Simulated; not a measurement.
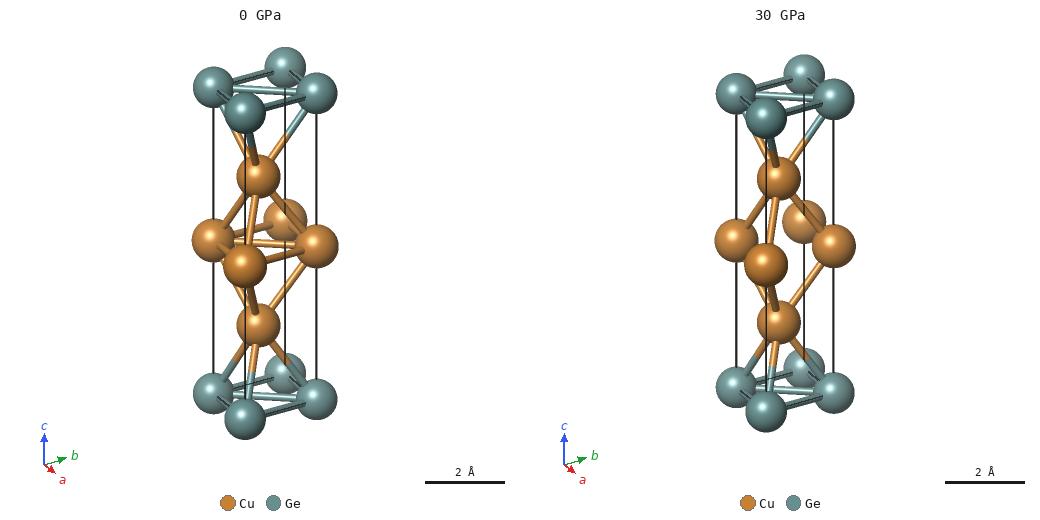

Cu3Ge, space group P-6m2 (No. 187), relaxed (cell and atoms) under a series of hydrostatic pressures; the conventional cell is drawn at the lowest and the highest, to one scale (sticks follow a distance rule). The start was a structure listed in the Materials Project. It needn't be the stable form of this composition.

Alike in all runs: unnamed code; functional PBEsol; potentials built-in PAW; cutoff 420 eV; k mesh 11 × 11 × 4 on the run's cell of 4 atoms; occupations fermi-dirac, width 0.05 eV; no spin polarisation; no spin-orbit coupling.

| pressure (GPa) | volume (Å³/atom) | a (Å) | c (Å) |
| --- | --- | --- | --- |
| 0.0 | 12.727 | 2.696 | 8.086 |
| 2.0 | 12.547 | 2.682 | 8.055 |
| 5.0 | 12.296 | 2.663 | 8.010 |
| 10.0 | ? | ? | ? |
| 20.0 | 11.363 | 2.587 | 7.842 |
| 30.0 | 10.908 | 2.549 | 7.756 |

> Fit a third-order Birch-Murnaghan equation to the rows given and use it to fill in the volume that is left out.

The fit gives V0 = 12.73 Å³/atom, B0 = 134 GPa and B0′ = 4.8, which puts the volume at 10.0 GPa at 11.94 Å³/atom. The run gave volume 11.940 Å³/atom; a 2.634 Å; c 7.947 Å.

> Which axis yields most up to 30 GPa?

The a axis: a −5.5 %, c −4.1 %, against −14.3 % in volume.

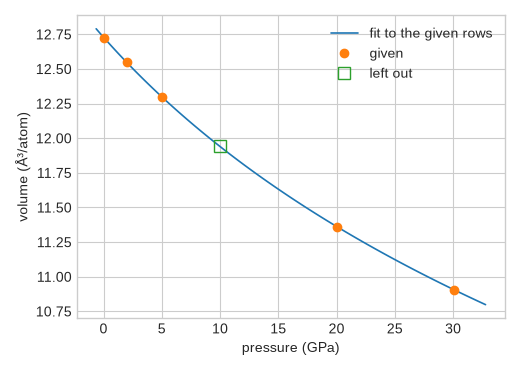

Volume against pressure, with the fit. The structure was kept in its own symmetry, so a change to another phase within this range wouldn't be seen.

Caveat: the plane-wave basis is chosen anew once the cell has moved, so the energies of steps on either side of that aren't comparable.

Cost: 6 timed runs behind this (PBEsol cell relaxation; inputs of 4 atoms) took 34 to 49 s of wall time each (median 41 s), on 2 threads of Arm Neoverse V2. Launch command: `dft run input.yaml --threads 2 --pin off --max-ram 5632MiB --backend cpu --events-out ev --progress --plain --runs-dir out`. The hosts were shared, so the times are rough. The program was a development build.
